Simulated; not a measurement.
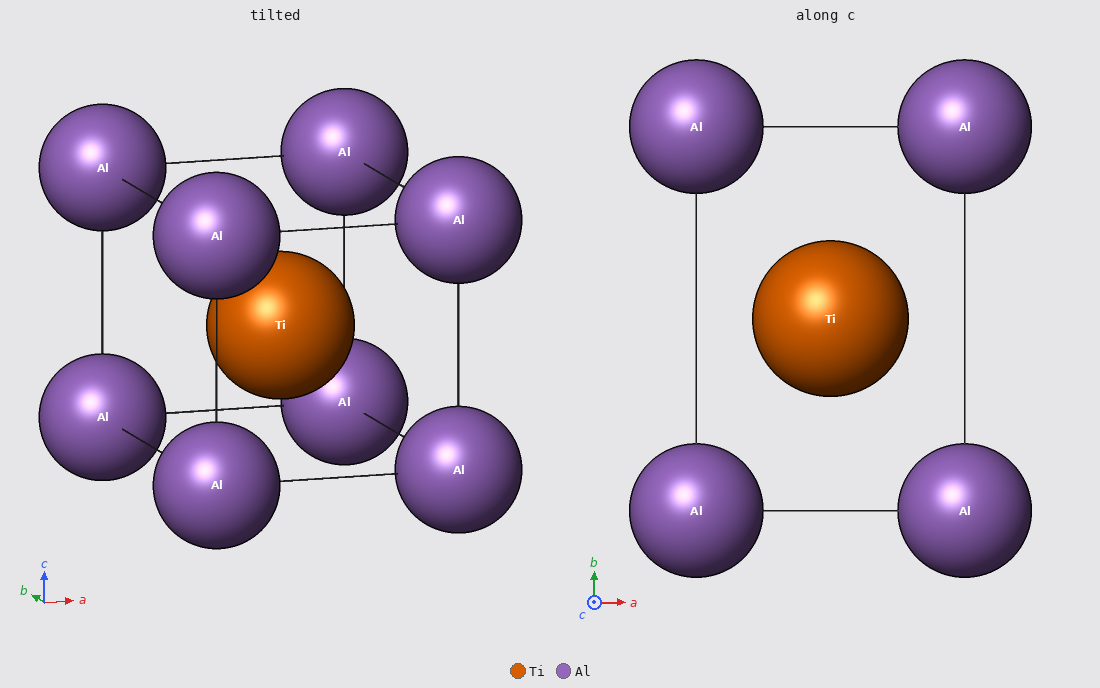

Spheres-only drawing of the structure, looking slightly off an axis and along the c axis. Lines trace the edges of the conventional unit cell.

TiAl, space group Pmm2 (No. 25), a = 2.84 Å, b = 4.06 Å, c = 2.84 Å, α = 90.00°, β = 90.00°, γ = 90.00°.

Run with DFT PBEsol, scalar-relativistic, plane waves, PAW and these settings: a 420 eV plane-wave basis, k-points about 0.14 Å⁻¹ apart, Gaussian smearing of 0.15 eV, no spin polarisation.

**Is it conducting or gapped at this level?**

No gap: in this calculation bands cross the Fermi level.

**How far is the cell from zero pressure?**

The computed pressure is -3.8 GPa (stretched: it would shrink).

Origin of the cell: a structure as deposited in the Crystallography Open Database. The cell was then strained or its atoms displaced on purpose. It was the input of a calculation with the program.

Cost: the PBEsol single point behind this (2 atoms in its input) needed 16 s (wall time) on one thread of Intel Xeon Platinum 8259CL (Skylake/Cascade Lake), with a peak memory of 0.62 GiB. The host was shared, and the program was a development build.
